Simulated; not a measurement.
## GeSe: phonon calculation

GeSe (2 atoms in the cell), computed with DFT PBE+D3(BJ), scalar-relativistic, plane waves, PAW.

The structure derives from a Materials Project entry. The run did not end well. It belongs to a series of runs on one base structure; here: zone-centre phonons at 15 GPa.

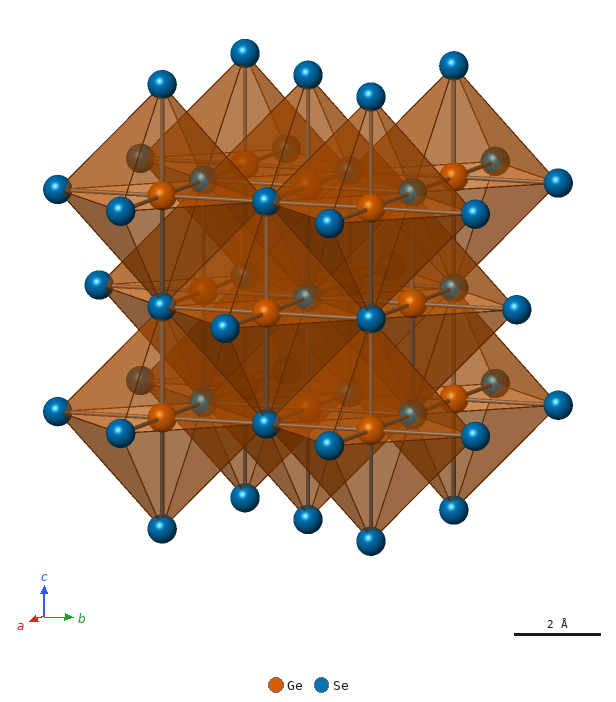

The input geometry (polyhedral view of the cell 4 times as large as that of the calculation, set on its symmetry axes, seen slightly off an axis; polyhedra are completed across the faces of the cell).

Outcome

```tsv
quantity	value
outcome	ended with an error
space group (tolerance 0.01 Å)	Fm-3m (225)
hardware	1 thread of Intel Xeon @ 2.50GHz (Skylake/Cascade Lake), 32 GiB of memory available, shared host
wall time	4.5 min
peak memory	2.3 GiB
```

The run ended with an error: “ε∞ and Z* were refused: bands filled by count may cross between the k-points, where they have no such tensors (the overlap found is 0.067465 eV). If they only come close, use a denser `kpoints.mp_grid` The harmonic force constants that this run solved are whole in [file]” Notes on the run: the k-point mesh is coarse for the field response.

Input
```yaml
crystal:
  lattice:
    - [0.0, 2.6407347226, 2.6407347226]
    - [2.6407347226, 0.0, 2.6407347226]
    - [2.6407347226, 2.6407347226, 0.0]
  atoms:
    - { symbol: Ge, position: [0.0, 0.0, 0.0] }
    - { symbol: Se, position: [0.5, 0.5, 0.5] }
basis:
  ecutwfc: 420
kpoints:
  mp_grid: { grid: [12, 12, 12] }
hamiltonian:
  xc: pbe
  dispersion: d3bj
scf:
  occupations: { method: fixed }
output:
  eigenvalues: true
phonons:
  method: dfpt
  dielectric: true
  rigid_motions: translations
  eigenvectors: true
```

Run as:
```bash
dft run input.yaml --threads 1 --pin off --max-ram 3072MiB --backend cpu --events-out ev --progress --plain --runs-dir out
```

What the program printed
```
Engine: dft, x86_64-unknown-linux-gnu
Pseudopotentials: kind: paw
Pseudopotential: Ge, paw, valence charge 14, recommended cutoff 420 eV (normal), Ge.paw
Pseudopotential: Se, paw, valence charge 16, recommended cutoff 420 eV (normal), Se.paw
Functional definition: PBE
  parameter kappa = 0.804
  parameter beta = 0.06672455060314922
  exchange = pbe_x(kappa = kappa, mu = beta*pi^2/3)
  correlation = pbe_c(beta = beta)
Crystal: 2 atoms, lattice volume = 36.830 Å³
Basis set: ecut = 420 eV, 725 PW (Γ), exchange–correlation on 50×50×50 points (8 copies of the dense FFT grid, shifted against one another)
Bands: 19, of which v1, the nominal top of the filled ones, is band 15 counted from 1 (14 counted from 0)
Symmetry: 48 space group operations
k-points: 163 of 1728 (irreducible under 8 space group operations, time reversal used)
Non-local potential: Ge, projectors of the file, l = 0: 2, l = 1: 2, l = 2: 3, l = 3: 1
Non-local potential: Se, projectors of the file, l = 0: 2, l = 1: 2, l = 2: 3, l = 3: 1
PAW form: soft (Blöchl's): semilocal exchange-correlation on the pseudo side does not see the compensation charge
PAW one-centre angular grid: Ge, 590 points (default); XC on 64 Gauss nodes
PAW one-centre angular grid: Se, 590 points (default); XC on 64 Gauss nodes
Initial density: superposition of atomic densities (neutral atoms: chi_scale 0, normalization atom), corrected by the library's trained network
Initial wavefunctions: pseudopotential atomic-orbital guess
Functional: x = pbe(κ = 0.804, μ = 0.2195149727645171), c = pbe(β = 0.06672455060314922)
SCF iter   1: F=—  HF=-9764.911982 eV  |F-HF|=—  |Δ(HF+E_count)|=         —  Δρ=1.66e-3  dr2=7.82e-4  ethr=1.77e-3  ⟨swp⟩=4.1  Hψ=12403  notcnv=0  defer=179
preconditioner: auto → none  [insulator: Δε(μ)=0.272 eV  Ē_g=20.337 eV  n_scr=14 (ndim 8)  ℏωp=27.4 eV  f_vac=0.001  ε∞_Penn≈2.8]
SCF iter   2: F=—  HF=-9764.911548 eV  |F-HF|=—  |Δ(HF+E_count)|=   4.35e-4  Δρ=6.11e-4  dr2=6.38e-5  ethr=2.61e-6  ⟨swp⟩=2.3  Hψ=5826  notcnv=0  defer=317
SCF iter   3: F=—  HF=-9764.911590 eV  |F-HF|=—  |Δ(HF+E_count)|=   4.18e-5  Δρ=3.65e-4  dr2=1.42e-5  ethr=2.13e-7  ⟨swp⟩=2.0  Hψ=5702  notcnv=0  defer=208
SCF iter   4: F=—  HF=-9764.911622 eV  |F-HF|=—  |Δ(HF+E_count)|=   3.24e-5  Δρ=8.73e-5  dr2=1.12e-6  ethr=4.74e-8  ⟨swp⟩=2.0  Hψ=4727  notcnv=0  defer=9
SCF iter   5: F=—  HF=-9764.911625 eV  |F-HF|=—  |Δ(HF+E_count)|=   2.85e-6  Δρ=1.44e-5  dr2=4.91e-8  ethr=3.73e-9  ⟨swp⟩=2.0  Hψ=4724  notcnv=0
SCF iter   6: F=—  HF=-9764.911625 eV  |F-HF|=—  |Δ(HF+E_count)|=   6.63e-8  Δρ=2.15e-6  dr2=8.23e-10  ethr=1.64e-10  ⟨swp⟩=2.0  Hψ=3937  notcnv=0
SCF iter   7: F=—  HF=-9764.911625 eV  |F-HF|=—  |Δ(HF+E_count)|=   2.63e-9  Δρ=4.27e-7  dr2=4.16e-11  ethr=1.00e-12  ⟨swp⟩=7.0  Hψ=16954  notcnv=0
SCF iter   8: F=-9764.911625 eV  HF=-9764.911625 eV  |F-HF|=3.64e-12  |Δ(HF+E_count)|=  1.82e-12  Δρ=4.48e-8  dr2=2.85e-13  ethr=1.00e-12  ⟨swp⟩=5.0  Hψ=13300  notcnv=0
SCF 1 converged in 8 iterations: F = -9764.911625 eV  dr2 = 2.85e-13
  greatest PAW one-centre occupation: 1.000 electrons in one spin orbital (limit 2), on the Se atom at site 1 (counted from 0), in its partial waves of l = 2
NSCF: frozen V_eff on 163 k-points
NSCF: frozen V_eff on 163 k-points
NSCF: frozen V_eff on 136 k-points
WARN: response: filled and empty bands overlap between k-points by at least 0.067465 eV. The response is that of the bands as a fill by count takes them. With its lowest levels filled, this crystal is a metal, whose carriers screen fields and displacements
DFPT response loops at Γ: preconditioner auto → none (the input reference at scf.mixing.eps_inf says where Resta's filter doesn't serve); β = 0.50; Broyden in place of MSR1
── the response to a field inside a basis, on 20×20×20 k-points: an SCF that follows is theirs, and a resumed run solves both again ──
Bands: 16, of which v1, the nominal top of the filled ones, is band 15 counted from 1 (14 counted from 0)
k-points: 770 of 8000 (irreducible under 12 space group operations)
Initial density: handed on by an earlier stage of this run
Initial wavefunctions: pseudopotential atomic-orbital guess (no wavefunctions were taken with the density)
Eigensolver: Dense (770 Hₖ)
SCF iter   1: F=—  HF=-9764.908776 eV  |F-HF|=—  |Δ(HF+E_count)|=         —  Δρ=1.91e-4  dr2=1.25e-5  ethr=1.00e-1
preconditioner: auto → none  [insulator: Δε(μ)=0.016 eV  Ē_g=17.934 eV  n_scr=14 (ndim 8)  ℏωp=27.4 eV  f_vac=0.001  ε∞_Penn≈3.3]
SCF iter   2: F=—  HF=-9764.908772 eV  |F-HF|=—  |Δ(HF+E_count)|=   4.33e-6  Δρ=1.00e-4  dr2=2.32e-6  ethr=4.16e-8
SCF iter   3: F=—  HF=-9764.908772 eV  |F-HF|=—  |Δ(HF+E_count)|=   4.26e-7  Δρ=4.05e-5  dr2=3.73e-7  ethr=7.74e-9
SCF iter   4: F=-9764.908772 eV  HF=-9764.908772 eV  |F-HF|=1.14e-8  |Δ(HF+E_count)|=   1.47e-8  Δρ=6.06e-6  dr2=1.22e-8  ethr=1.24e-9
SCF 1 converged in 4 iterations: F = -9764.908772 eV  dr2 = 1.22e-8
DFPT response loops at Γ: preconditioner auto → Resta (q_TF=auto, 2.637 Å⁻¹)  ε∞=60.6 (no band partly filled); β = 1.00, the filter's whole step (`scf.mixing.beta` (0.50) is not read by the response loops at its default; to damp them type it under 1.00, their step now; it binds the ground state too); Broyden in place of MSR1
WARN: field response: inside a basis, on 20×20×20 points, no mesh in reach settles it: take ε∞, Z* and everything formed from them with what they may err, as stated (eps_inf_uncertainty, zstar_uncertainty_e), and compare with field_mesh: kpoints on a denser kpoints.mp_grid
WARN: field response: ε∞ stands inside a basis, on 20×20×20 points; the force constants stand on the 12×12×12 k-mesh, whose period is 1.47 times the interband length at k = (0.0000, 0.0000, 0.4167), direct gap 0.684 eV, under 14: take them and everything formed from them as unconverged, and compare with a denser kpoints.mp_grid
Step failed. What follows is not a result of the run: it is the report of the run's own solve, on kpoints, which converged after 8 SCF iterations.
Free energy (F): -9764.911625 eV
Harris-Foulkes:  -9764.911625 eV  (|F-HF|=3.64e-12)
Internal energy: -9764.911625 eV  (E = F + TS)
E sigma→0 (E₀):  -9764.911625 eV
Fermi energy:    12.854946 eV
--- Per-component energies (eV) ---
  E_band       = -424.913461
  E_kinetic    = 233.439344
  E_local      = -4208.288286  (includes V_loc(G=0)·N_el)
  E_nonlocal   = -180.775054
  E_hartree    = 1990.711737
  E_xc         = -182.439491
  E_vxc        = -166.166582  (∫ρ·V_xc dr)
  E_paw        = -3926.109354  (= ΣΔE_a)
  E_vpaw       = -84.546026  (= ΣTr[D̂ρ^β])
  E_aug_tail   = -0.000338  (compensation charges beyond the density's cutoff)
  E_ewald      = -3490.612571
  E_disp       = -0.837613  (pairwise vdW)
  E_smearing   = -0.000000  (= −TS)
  E_closure    = 0.000000  (closes the sum)
  Σ components = -9764.911625   (vs F -9764.911625, Δ=0.00e0)
--- Band table (eV; the first three rows and the last of 163) ---
  k-point 0: bands = ["-35.8581", "-35.8581", "-35.8550", "-35.8550", "-35.8550", "-12.4131", "-12.4131", "-12.4049", "-12.4049", "-12.4049", "-3.8074", "8.2863", "9.9290", "9.9290", "9.9290", "17.5105", "17.5105", "17.5105", "18.3845"]
  k-point 1: bands = ["-35.8581", "-35.8581", "-35.8549", "-35.8549", "-35.8549", "-12.4134", "-12.4134", "-12.4048", "-12.4044", "-12.4044", "-3.7185", "7.4703", "9.9275", "9.9275", "10.5712", "16.9053", "16.9053", "17.0055", "18.4628"]
  k-point 2: bands = ["-35.8581", "-35.8581", "-35.8549", "-35.8548", "-35.8548", "-12.4147", "-12.4147", "-12.4046", "-12.4027", "-12.4027", "-3.4564", "6.1060", "9.9328", "9.9328", "11.4154", "15.8143", "15.8143", "16.1119", "18.6581"]
  k-point 162: bands = ["-35.8583", "-35.8578", "-35.8546", "-35.8546", "-35.8539", "-12.4326", "-12.4134", "-12.4007", "-12.4007", "-12.3897", "-1.0534", "3.6851", "5.9019", "5.9019", "11.9171", "13.9825", "18.5366", "18.5366", "21.0039"]
End of that report.
Error: ε∞ and Z* were refused: bands filled by count may cross between the k-points, where they have no such tensors (the overlap found is 0.067465 eV). If they only come close, use a denser `kpoints.mp_grid`
The harmonic force constants that this run solved are whole in [file]
```
